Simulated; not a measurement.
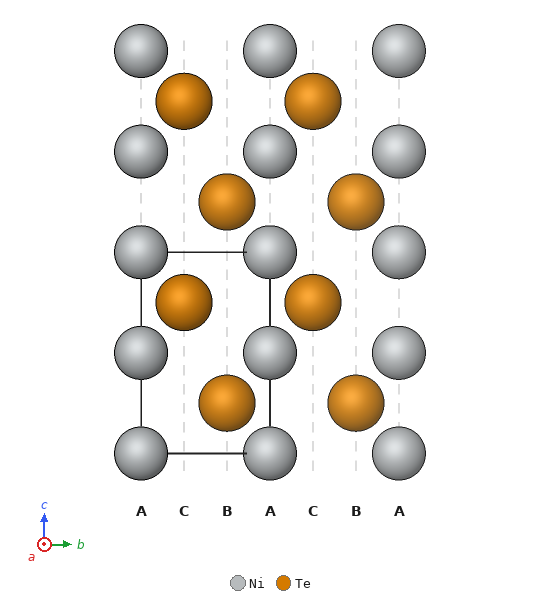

The picture looks along a close-packed row of the hexagonal mesh; c points upwards. The dashed lines mark the three columns A (0, 0), B (1/3, 2/3) and C (2/3, 1/3). The sequence starts with the first layer at or above the cell's origin.

NiTe: the input geometry of an electronic-structure calculation (not necessarily at equilibrium).

Question: Read off the stacking sequence over one period.

Answer: Ni(A) – Te(B) – Ni(A) – Te(C) (four layers in 5.38 Å).

Question: How are the Te layers alone stacked?

Answer: Te layers alone: BC, the hexagonal close-packed type.

Question: Which positions between or in the Te layers do the other atoms fill?

Answer: Ni: two octahedral sites (per hexagonal cell).

Heights of the layers:

```csv
layer,atoms (column),height (Å),to next (Å)
1,Ni(A),0.00,1.34
2,Te(B),1.34,1.34
3,Ni(A),2.69,1.35
4,Te(C),4.04,1.34
```

The run behind this (4 atoms in its input) took 4.8 s of wall time on 2 threads (processor not recorded). The program was a development build.
